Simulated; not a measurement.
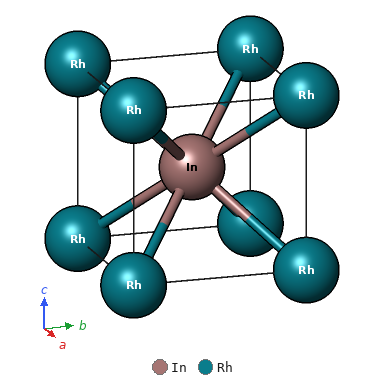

System: InRh, space group Pm-3m (No. 221). The picture shows the conventional cell.

Structure:
```yaml
crystal:
  lattice:
    - [3.19600, 0.00000, 0.00000]
    - [0.00000, 3.19600, 0.00000]
    - [0.00000, 0.00000, 3.19600]
  atoms:
    - { symbol: In, position: [0.50000, 0.50000, 0.50000] }
    - { symbol: Rh, position: [0.00000, 0.00000, 0.00000] }
```

Calculation: volume and cell lengths of one structure relaxed by several density functionals; plane waves with PAW datasets, Γ-centred k mesh. All runs: no spin polarisation.

```csv
setting,value
occupations,Gaussian
smearing width,0.1 eV
```

The space group named is that of the starting cell.

What does the calculation give for the volume by functional? The cases: PBE; PBE+D3(BJ); LDA.

LDA gives 15.79 Å³/atom, PBE+D3(BJ) 16.39 Å³/atom and PBE 16.96 Å³/atom.

```tsv
functional	volume (Å³/atom)
PBE	16.96
PBE+D3(BJ)	16.39
LDA	15.79
```

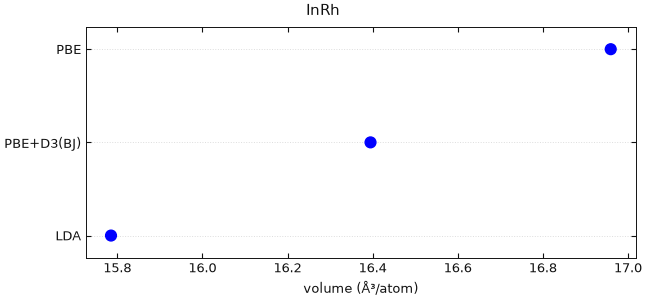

Wall time of the runs with 2 atoms in the input, where recorded: LDA cell relaxation, 24 s; PBE+D3(BJ) cell relaxation, 29 s; PBE cell relaxation, 29 s. They ran on one thread of Arm Neoverse V2. The times give a sense of scale, and aren't a controlled comparison. The hosts were shared with other jobs. The program was a development build.
